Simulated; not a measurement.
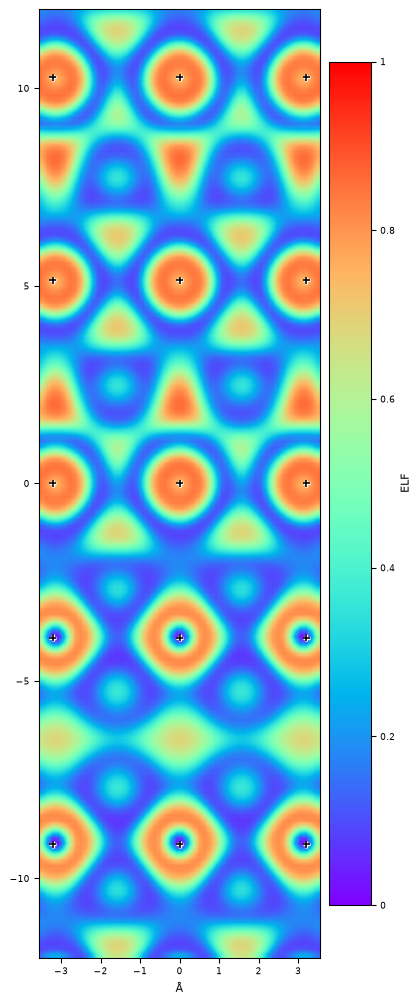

The ELF on a plane through atoms (crosses mark nuclei in the plane).

Level of theory: DFT r2SCAN, scalar-relativistic, plane waves, PAW.

Candidates:
A. C, a = 2.51 Å, b = 2.51 Å, c = 4.18 Å, α = 90.00°, β = 90.00°, γ = 120.00°. Space group P6₃/mmc; computed pressure about −4 GPa in this cell.
B. Hf3N2, a = 3.21 Å, b = 3.21 Å, c = 23.31 Å, α = 90.00°, β = 90.00°, γ = 120.00°. Space group R-3m; a cell that goes back to a database of computed crystals (as listed there, or changed since), not necessarily the ambient phase.

**Which candidate gave the map?**

Candidate B: Hf3N2 on the (100) plane of the conventional cell, which holds Hf and N. Hf–Hf (3.21 Å): the ELF is about 0.20 at the midpoint (no localised pair shows between them).

Cost: one of the runs behind this, the r2SCAN single point (4 atoms in its input), took 33 s (wall time) on one thread of AMD EPYC 9R14 (Zen 4). The host was shared with other jobs. The program was a development build.
